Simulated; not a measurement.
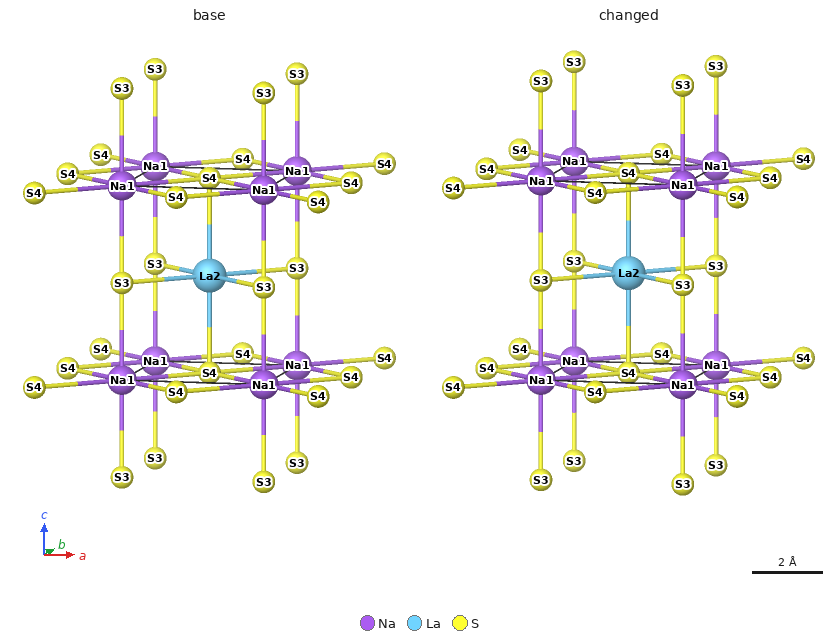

Left: a crystal of NaLaS2 (built on the database structure type) at its r2SCAN-relaxed geometry. Right: the same structure after one change, at the same scale. The picture is a ball-and-stick view of the cell of the calculation, seen slightly off an axis.

Level of theory: DFT, r2SCAN, plane waves, PAW. Settings: plane-wave cutoff 500 eV; k-point mesh 6 × 6 × 4; occupations fixed; no spin polarisation.

What distinguishes the right structure from the left one?

The cell is strained by +2.6 % along c and none across it (volume +2.6 %). The atoms were relaxed with r2SCAN under that strain, and this is a single point on that geometry.

How do the computed properties respond?

Energy change: +8.7 meV per atom. Pressure: 0.0 GPa before, −1.7 GPa after. The principal stresses (compression positive) are −4.2 GPa along c and −0.5 GPa across it. All forces vanish by symmetry. Near-neighbour distances before and after: Na–S 2.827 → 2.899 Å, La–S 2.827 → 2.899 Å. The space group stays P4/mmm (No. 123).

Cost: of two timed runs behind this (r2SCAN single point; inputs of 4 atoms), the shorter needed 3.8 s of wall time and the longer 4.2 s, on 4 threads of Arm Neoverse V1. The hosts were shared, and the program was a development build.
